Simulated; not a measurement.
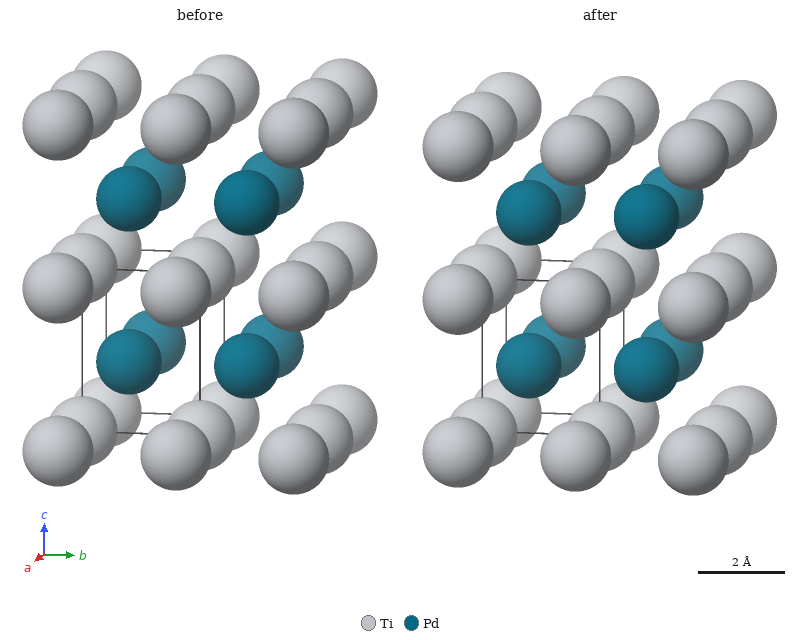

Left: a symmetric starting cell of TiPd. Right: the same structure after one change, at the same scale. The picture is a spheres-only view of the cell of the calculation, repeated 2 × 2 × 2 with one cell outlined, seen slightly off an axis.

All numbers below come from DFT PBEsol, scalar-relativistic, plane waves, PAW. (plane-wave cutoff 420 eV; k-point mesh 14 × 14 × 12; occupations gaussian; smearing width 0.1 eV; no spin polarisation)

Which change leads from the left to the right?

The cell is strained by −6.2 % along c and −0.2 % across it (volume −6.7 %) and atoms are displaced by 0.03 Å relative to the cell: Pd 0.03 Å along +c, Ti 0.03 Å along −c. No relaxation follows. The starting cell wasn't computed here and needn't be at equilibrium, so the pressure needn't be due to the change alone.

How do the computed properties respond?

Near-neighbour distances before and after: Pd–Ti 2.774 → 2.651 to 2.727 Å, Ti–Ti 2.815 → 2.808 Å, Pd–Pd 2.815 → 2.808 Å. The space group (tolerance 0.01 Å) goes from P4/mmm (No. 123) to P4mm (No. 99). The pressure is 10.2 GPa (not all of it need come from the change, since the unchanged cell can be under pressure at this level too). The principal stresses (compression positive) are 15.1 GPa along c and 7.7 GPa across it. The largest forces, 0.44 eV/Å, act on Ti and Pd; on the Ti atom it points along +c.

Timing: the PBEsol single point behind this (2 atoms in its input) took 17 s of wall time on one thread (processor not recorded). The command was `dft run input.yaml --threads 1 --pin off --max-ram 1331MiB --backend cpu --events-out ev --progress --plain --runs-dir out`. The program was a development build.
